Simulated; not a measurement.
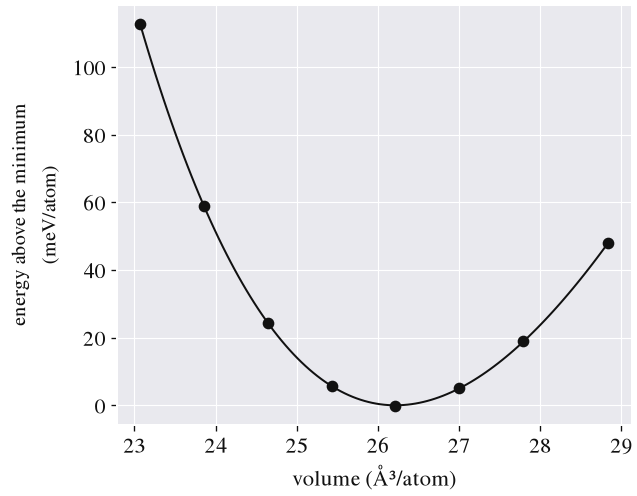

The picture above shows the energy above the minimum against volume for Te₂Au, space group P-3m1 (No. 164).

The given structure:
```
Te Au
1.0
     4.18866    0.00000    0.00000
    -2.09433    3.62749    0.00000
     0.00000    0.00000    5.17625
Te Au
2 1
Direct
  0.66667 0.33333 0.28814
  0.33333 0.66667 0.71186
  0.00000 0.00000 0.00000
```

Computed with an electronic-structure code: third-order Birch-Murnaghan fit to density functional energies at scaled volumes of the given relaxed cell, shape and atoms relaxed at each volume (as far as symmetry leaves them free); energies count from the fitted minimum; plane waves with PAW datasets, Γ-centred k mesh. Level: r2SCAN, no spin polarisation.

| setting | value |
| --- | --- |
| wave cutoff | 500 eV |
| k mesh | 12×12×8 |
| occupations | Gaussian |
| smearing width | 0.1 eV |

From this curve and the settings, what does the calculation give for the pressure at the same points?

The pressure falls from 13.12 GPa at volume 23.071 Å³/atom to −5.17 GPa at 28.838 Å³/atom, and changes sign near 26.2 Å³/atom.

```json
{"volume (Å³/atom)": "23.071", "pressure (GPa)": "13.12"}
{"volume (Å³/atom)": "23.857", "pressure (GPa)": "8.88"}
{"volume (Å³/atom)": "24.644", "pressure (GPa)": "5.36"}
{"volume (Å³/atom)": "25.430", "pressure (GPa)": "2.43"}
{"volume (Å³/atom)": "26.217", "pressure (GPa)": "0.02"}
{"volume (Å³/atom)": "27.003", "pressure (GPa)": "-1.96"}
{"volume (Å³/atom)": "27.790", "pressure (GPa)": "-3.56"}
{"volume (Å³/atom)": "28.838", "pressure (GPa)": "-5.17"}
```

Wall-clock times with 3 atoms in the input, where recorded: r2SCAN cell relaxation, 58 s; r2SCAN fixed-volume relaxation (7 runs), 96 s to 1.9 min each. They ran on one thread of Intel Xeon Platinum 8488C (Sapphire Rapids). Launch command: `dft run input.yaml --threads 1 --pin off --max-ram 2560MiB --backend cpu --events-out ev --progress --plain --runs-dir out`. The times give a sense of scale, and aren't a controlled comparison. The hosts were shared, so the times are rough. The program was a development build.
